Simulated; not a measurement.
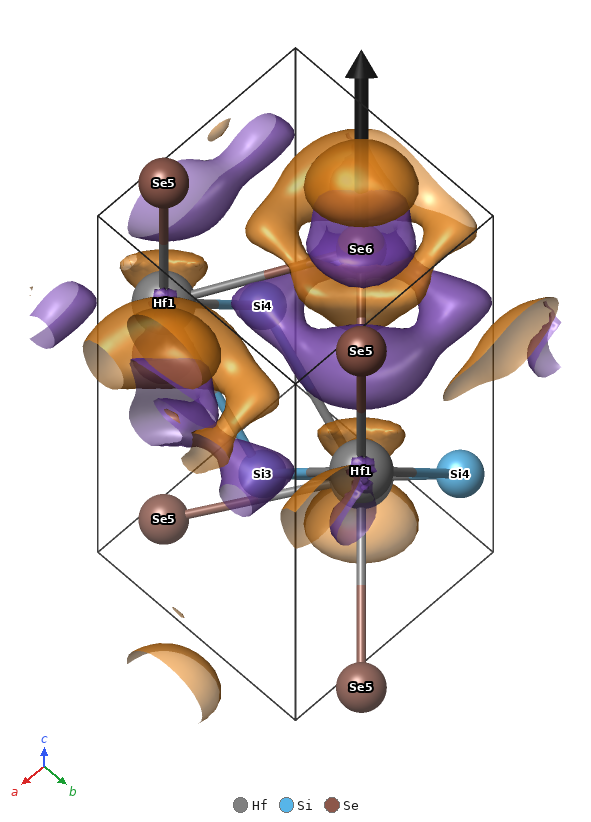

HfSiSe. Se6 was moved by 0.15 Å along [−2 −2 1] in the axes of the cell drawn (arrow, not to scale). Change of the density less the rigid motion of the neutral atom's own density: orange surfaces at +0.006 and purple ones at −0.006 e/Å³, in the cell of the calculation (origin moved) seen along [111].

Space group P4/nmm. Not relaxed before the move (largest force component 0.6 eV/Å).

Theory: DFT r2SCAN, scalar-relativistic, plane waves, PAW.

Core electrons are frozen (PAW), so the fields are smoothed inside the atomic spheres.

> How do the electrons respond beyond following the atom?

About 0.12 e is rearranged in the cell. Outside the cores the largest gain, 0.03 e/Å³, lies 1.2 Å from a selenium nucleus and 1.6 Å from a hafnium one, and the largest loss, 0.03 e/Å³, lies 1.4 Å from a hafnium nucleus and 1.5 Å from a selenium one.

> How much does the computed force on the atom change?

The force on it changes by 1.24 eV/Å along the move, against it: a stiffness of about 8.3 eV/Å² for this sublattice shift.

Run times: 2.4 min (moved atom) and 48 s (base cell), on 2 threads of Intel(R) Xeon(R) Processor @ 2.70GHz, on a shared host.
